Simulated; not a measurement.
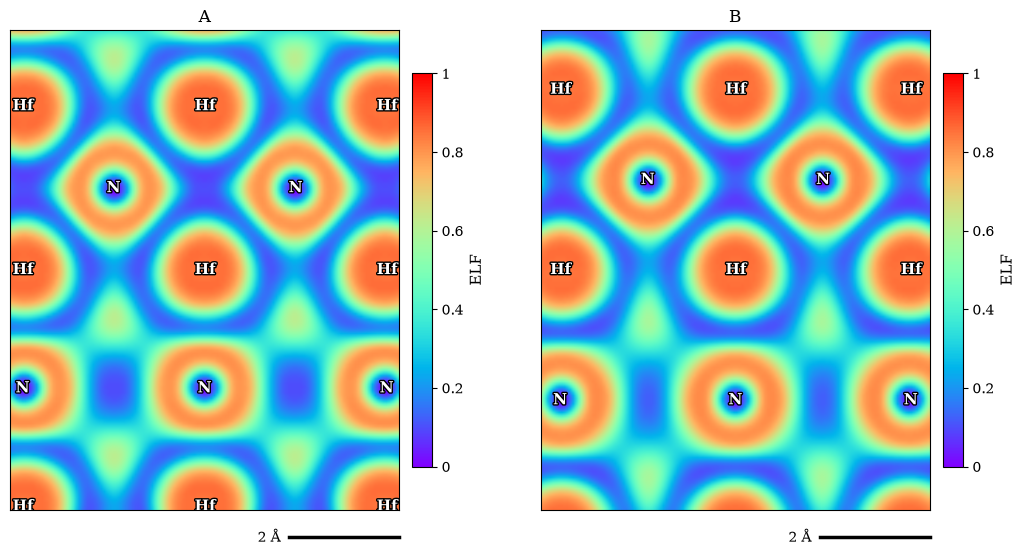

Hf$_{2}$N. The ELF of two cells that differ in size and shape, on the (110) plane of each (indices in the axes of the calculation cell), at one length scale and on one colour scale: B has 16.9 Å³ an atom and A 14.5.

The calculation used an electronic-structure code, DFT PBEsol, scalar-relativistic, plane waves, PAW.

In a PAW calculation such maps are meaningful between the atoms, not at the nuclei.

What changes from the larger cell to the smaller?

Answer. From the larger cell to the smaller, the shortest Hf–N contact goes from 2.28 to 2.14 Å, and the density at its midpoint from 0.49 to 0.65 e/Å³; Hf–Hf goes from 3.18 to 2.97 Å, the ELF there from 0.25 to 0.10; the pressure goes from −17 to 9 GPa.

PAW datasets: the set soft_1.

Time and hardware: of two timed runs behind this (PBEsol single point; inputs of 6 atoms), the shorter needed 22 s of wall time and the longer 25 s, on 4 threads of Arm Neoverse V2. The hosts were shared, and the program was a development build.
